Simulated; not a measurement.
Single-point calculation, with input and output: Cs2KInCl6

- system: Cs2KInCl6 (Fm-3m, 10 atoms in the cell)
- method: DFT PBE, scalar-relativistic, plane waves, PAW, no spin polarisation

The structure derives from a Materials Project entry. It belongs to a series of runs on one base structure; here: input drawn at random.

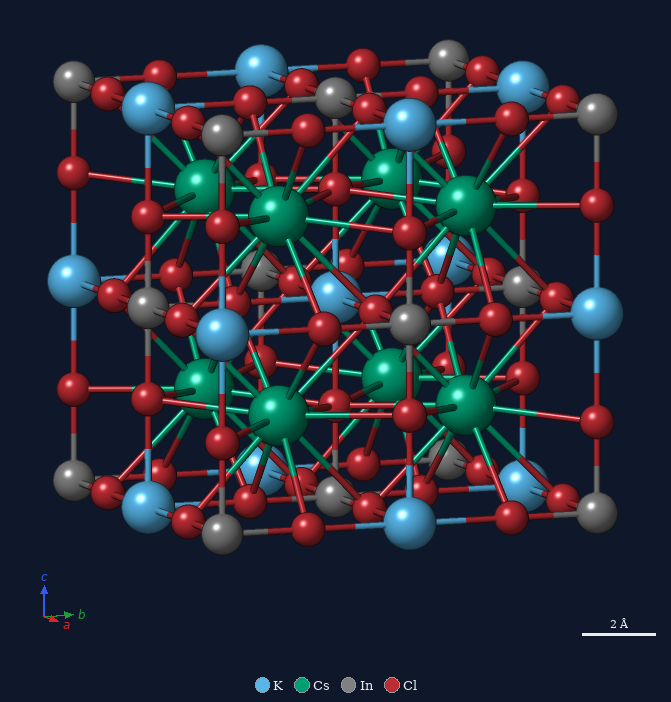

Figure 1. The structure (ball-and-stick view of the cell 4 times as large as that of the calculation, set on its symmetry axes, seen slightly off an axis).

### Input
```yaml
crystal:
  lattice:
    - [0.0, 5.578127, 5.578127]
    - [5.578127, 0.0, 5.578127]
    - [5.578127, 5.578127, 0.0]
  atoms:
    - { symbol: K, position: [0.5, 0.5, 0.5] }
    - { symbol: Cs, position: [0.75, 0.75, 0.75] }
    - { symbol: Cs, position: [0.25, 0.25, 0.25] }
    - { symbol: In, position: [0.0, 0.0, 0.0] }
    - { symbol: Cl, position: [0.771426, 0.228574, 0.228574] }
    - { symbol: Cl, position: [0.228574, 0.228574, 0.771426] }
    - { symbol: Cl, position: [0.228574, 0.771426, 0.771426] }
    - { symbol: Cl, position: [0.228574, 0.771426, 0.228574] }
    - { symbol: Cl, position: [0.771426, 0.228574, 0.771426] }
    - { symbol: Cl, position: [0.771426, 0.771426, 0.228574] }
basis:
  ecutwfc: 420
kpoints:
  mp_grid: { grid: [2, 2, 2] }
hamiltonian:
  xc: pbe
scf:
  occupations: { method: tetrahedron }
  max_iter: 40
output:
  forces: true
  stress: true
  eigenvalues: true
```

Run on 2 threads of an Arm (aarch64) CPU, shared host.

Run as:
```bash
dft run input.yaml --threads 2 --pin off --max-ram 2662MiB --backend cpu --events-out ev --progress --plain --runs-dir out
```

### The program's output
```
Warning: output.forces, output.stress, relax.cell or npt_langevin: where a Kohn–Sham band that disperses or a degenerate level is filled in part under the method tetrahedron, the forces or the stress that this run publishes need not agree with its energy (scf.occupations.method in the input reference, under Limitations); prefer a smearing scheme for the forces or the stress
band count auto-derived: 55 (N_el = 82.0; filled up to band 41; 51 by the electrons, moments and atoms)
Engine: dft, aarch64-unknown-linux-gnu
Pseudopotentials: kind: paw
Pseudopotential: K, paw, valence charge 9, recommended cutoff 420 eV (normal), K.paw
Pseudopotential: Cs, paw, valence charge 9, recommended cutoff 420 eV (normal), Cs.paw
Pseudopotential: In, paw, valence charge 13, recommended cutoff 420 eV (normal), In.paw
Pseudopotential: Cl, paw, valence charge 7, recommended cutoff 420 eV (normal), Cl.paw
Functional definition: PBE
  parameter kappa = 0.804
  parameter beta = 0.06672455060314922
  exchange = pbe_x(kappa = kappa, mu = beta*pi^2/3)
  correlation = pbe_c(beta = beta)
Crystal: 10 atoms, lattice volume = 347.132 Å³
Basis set: ecut = 420 eV, 6855 PW (Γ), exchange–correlation on 108×108×108 points (8 copies of the dense FFT grid, shifted against one another)
Bands: 55, of which v1, the nominal top of the filled ones, is band 41 counted from 1 (40 counted from 0)
Symmetry: 48 space group operations
Space group: Fm-3m (ITA 225), of the structure as read, at distance tolerance 7.0e-5 Å
k-points: 3 of 8
Non-local potential: K, projectors of the file, l = 0: 3, l = 1: 2, l = 2: 2
Non-local potential: Cs, projectors of the file, l = 0: 3, l = 1: 2, l = 2: 2, l = 3: 2
Non-local potential: In, projectors of the file, l = 0: 2, l = 1: 2, l = 2: 2, l = 3: 2
Non-local potential: Cl, projectors of the file, l = 0: 2, l = 1: 2, l = 2: 2
PAW form: soft (Blöchl's): semilocal exchange-correlation on the pseudo side does not see the compensation charge
PAW one-centre angular grid: K, 110 points (default); XC on 64 Gauss nodes
PAW one-centre angular grid: Cs, 194 points (default); XC on 64 Gauss nodes
PAW one-centre angular grid: In, 590 points (default); XC on 64 Gauss nodes
PAW one-centre angular grid: Cl, 110 points (default); XC on 64 Gauss nodes
Initial density: superposition of atomic densities (neutral atoms: chi_scale 0, normalization atom), corrected by the library's trained network
Initial wavefunctions: pseudopotential atomic-orbital guess
Functional: x = pbe(κ = 0.804, μ = 0.2195149727645171), c = pbe(β = 0.06672455060314922)
SCF iter   1: F=—  HF=-24971.120807 eV  |F-HF|=—  |Δ(HF+E_count)|=         —  Δρ=3.15e-4  dr2=4.72e-4  ethr=1.77e-3  ⟨swp⟩=8.7  Hψ=859  notcnv=0  defer=4
preconditioner: auto → Resta (q_TF=auto, 2.145 Å⁻¹)  ε∞=2.7  [insulator: Δε(μ)=3.447 eV  Ē_g=13.303 eV  n_scr=58 (ndim 8)  ℏωp=17.4 eV  f_vac=0.071  ε∞_Penn≈2.7]
SCF iter   2: F=—  HF=-24971.120437 eV  |F-HF|=—  |Δ(HF+E_count)|=   3.70e-4  Δρ=1.74e-4  dr2=4.92e-5  ethr=5.75e-7  ⟨swp⟩=4.3  Hψ=414  notcnv=0  defer=22
SCF iter   3: F=—  HF=-24971.120437 eV  |F-HF|=—  |Δ(HF+E_count)|=   8.24e-7  Δρ=6.21e-5  dr2=7.14e-6  ethr=6.00e-8  ⟨swp⟩=3.7  Hψ=290  notcnv=0  defer=22
SCF iter   4: F=—  HF=-24971.120457 eV  |F-HF|=—  |Δ(HF+E_count)|=   1.98e-5  Δρ=8.82e-6  dr2=3.38e-7  ethr=8.71e-9  ⟨swp⟩=3.7  Hψ=295  notcnv=0  defer=22
SCF iter   5: F=-24971.120458 eV  HF=-24971.120458 eV  |F-HF|=3.29e-8  |Δ(HF+E_count)|=   6.97e-7  Δρ=2.79e-6  dr2=3.39e-8  ethr=1.22e-10  ⟨swp⟩=9.7  Hψ=734  notcnv=0
SCF 1 converged in 5 iterations: F = -24971.120458 eV  dr2 = 3.39e-8
  greatest PAW one-centre occupation: 0.987 electrons in one spin orbital (limit 2), on the K atom at site 0 (counted from 0), in its partial waves of l = 0
```

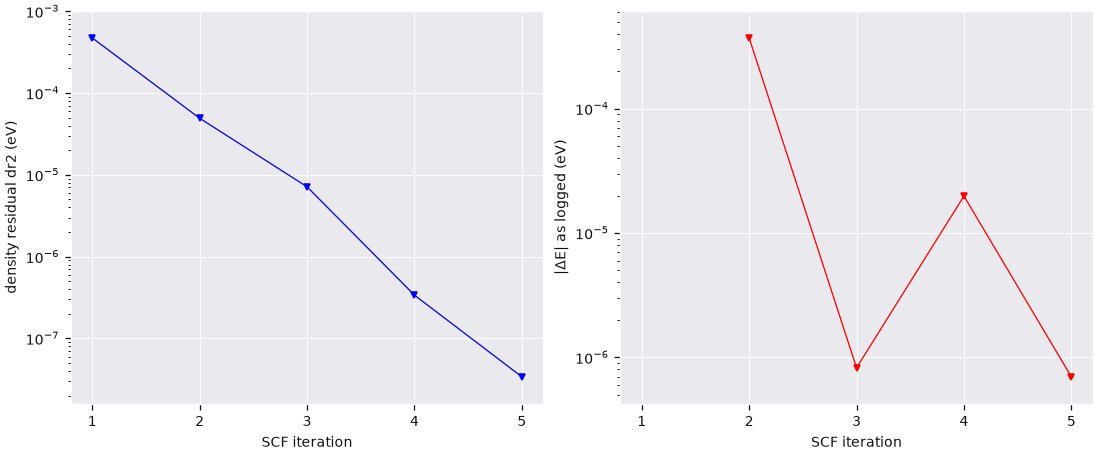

Figure 2. Convergence of the self-consistent field: density residual dr2 and size of the energy change against the SCF iteration. The residual falls at every step.

```
SCF converged after 5 iterations
Stability not checked: this state was not tested for a lower state beside it, because cold or Methfessel-Paxton smearing, or corrected tetrahedra, fill the levels in a way that the test cannot read (fill_not_monotonic; see scf.lower_state_search)
Free energy (F): -24971.120458 eV
Harris-Foulkes:  -24971.120458 eV  (|F-HF|=3.29e-8)
Internal energy: -24971.120458 eV  (E = F + TS)
E sigma→0 (E₀):  -24971.120458 eV
Fermi energy:    1.395431 eV
--- Per-component energies (eV) ---
  E_band       = -471.808208
  E_kinetic    = 1749.402592
  E_local      = -4736.351563  (includes V_loc(G=0)·N_el)
  E_nonlocal   = 613.773732
  E_hartree    = 1756.324283
  E_xc         = -1341.511420
  E_vxc        = -1248.869963  (∫ρ·V_xc dr)
  E_paw        = -19030.933089  (= ΣΔE_a)
  E_vpaw       = -362.412401  (= ΣTr[D̂ρ^β])
  E_aug_tail   = 0.000558  (compensation charges beyond the density's cutoff)
  E_ewald      = -3981.825552
  E_smearing   = -0.000000  (= −TS)
  E_closure    = 0.000000  (closes the sum)
  Σ components = -24971.120458   (vs F -24971.120458, Δ=0.00e0)
--- Forces (eV/Å), atoms counted from 1 ---
  atom   1  K     -0.00000000    -0.00000000     0.00000000
  atom   2  Cs    -0.00000000    -0.00000000    -0.00000000
  atom   3  Cs    -0.00000000     0.00000000     0.00000000
  atom   4  In    -0.00000000    -0.00000000    -0.00000000
  atom   5  Cl    -0.00256239     0.00000000     0.00000000
  atom   6  Cl    -0.00000000     0.00000000    -0.00256239
  atom   7  Cl     0.00256239    -0.00000000    -0.00000000
  atom   8  Cl    -0.00000000    -0.00256239    -0.00000000
  atom   9  Cl     0.00000000     0.00256239     0.00000000
  atom  10  Cl    -0.00000000    -0.00000000     0.00256239
  max |Σ_I F_I| component: 3.61e-18 eV/Å
--- Stress (GPa, compression-positive) ---
        0.021156      -0.000000      -0.000000
        0.000000       0.021156       0.000000
       -0.000000       0.000000       0.021156
  P = ⅓ Tr σ = 0.0212 GPa (0.212 kbar)
--- Band table (eV) ---
  k-point 0: bands = ["-26.1135", "-17.8237", "-17.8177", "-12.0076", "-12.0076", "-11.6776", "-11.3181", "-11.3181", "-11.3181", "-11.1709", "-11.1709", "-11.1709", "-10.2971", "-10.2971", "-9.5745", "-9.5745", "-9.5745", "-4.6867", "-4.6867", "-4.6867", "-4.6257", "-4.6257", "-4.6257", "-2.9510", "-0.7113", "-0.7113", "-0.7113", "0.2292", "0.2292", "0.2292", "0.8006", "0.8006", "0.9026", "0.9026", "0.9026", "1.0558", "1.0558", "1.0558", "1.3954", "1.3954", "1.3954", "4.8492", "7.0107", "7.8360", "7.8360", "7.9461", "7.9461", "7.9461", "8.5683", "8.5683", "8.5683", "8.7281", "10.1860", "10.1860", "10.1860"]
  k-point 1: bands = ["-26.1135", "-17.8205", "-17.8205", "-12.0277", "-12.0277", "-11.6970", "-11.2932", "-11.2404", "-11.2404", "-11.1708", "-11.1708", "-11.1708", "-10.4235", "-10.4235", "-9.6033", "-9.5038", "-9.5038", "-4.6424", "-4.6424", "-4.6400", "-4.6400", "-4.6067", "-4.6026", "-2.7562", "-0.9635", "-0.6800", "-0.6800", "0.1770", "0.3292", "0.3292", "0.5670", "0.6891", "0.6891", "0.8050", "0.8050", "1.0088", "1.0088", "1.0100", "1.2595", "1.2595", "1.2704", "5.5587", "7.6561", "8.0722", "8.6073", "8.6073", "8.6257", "8.6445", "8.6445", "9.1263", "9.1263", "9.6054", "9.6054", "9.7482", "9.7482"]
  k-point 2: bands = ["-26.1135", "-17.8214", "-17.8194", "-12.0228", "-12.0067", "-11.6462", "-11.3238", "-11.3238", "-11.3214", "-11.1708", "-11.1708", "-11.1708", "-10.3343", "-10.2956", "-9.5736", "-9.5736", "-9.5728", "-4.6477", "-4.6477", "-4.6169", "-4.6075", "-4.6075", "-4.5912", "-2.8062", "-0.6765", "-0.6765", "-0.5966", "0.0038", "0.4310", "0.4310", "0.4354", "0.6241", "0.7893", "0.7965", "0.8072", "0.8072", "0.9476", "0.9476", "1.0420", "1.0420", "1.3852", "5.4074", "8.1335", "8.7189", "8.7331", "8.8463", "9.0881", "9.1548", "9.1548", "9.2827", "9.4878", "9.4878", "9.6325", "9.7981", "9.9079"]
```

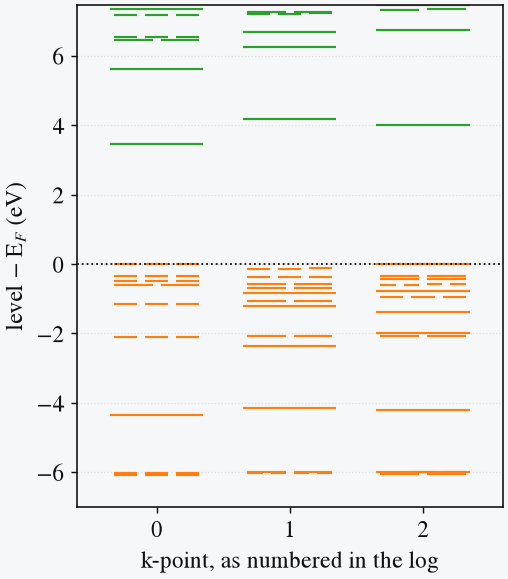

Figure 3. Kohn–Sham levels near the Fermi level (dotted) at the few k-points that the log prints; levels within 0.02 eV of each other stand side by side. Among these points the highest filled and lowest empty levels are 3.45 eV apart, which is the gap on the mesh.

### Summary

```json
{"quantity": "outcome", "value": "converged"}
{"quantity": "space group (tolerance 0.01 Å)", "value": "Fm-3m (225)"}
{"quantity": "electrons treated", "value": "82"}
{"quantity": "free energy", "value": "−24971.1205 eV"}
{"quantity": "Fermi energy", "value": "1.395 eV"}
{"quantity": "gap on the k-point mesh", "value": "3.45 eV"}
{"quantity": "pressure", "value": "0.02 GPa"}
{"quantity": "largest force (length of the vector)", "value": "0.003 eV/Å"}
{"quantity": "wall time", "value": "3.5 s (CPU time 6.6 s)"}
{"quantity": "peak memory", "value": "0.63 GiB"}
```
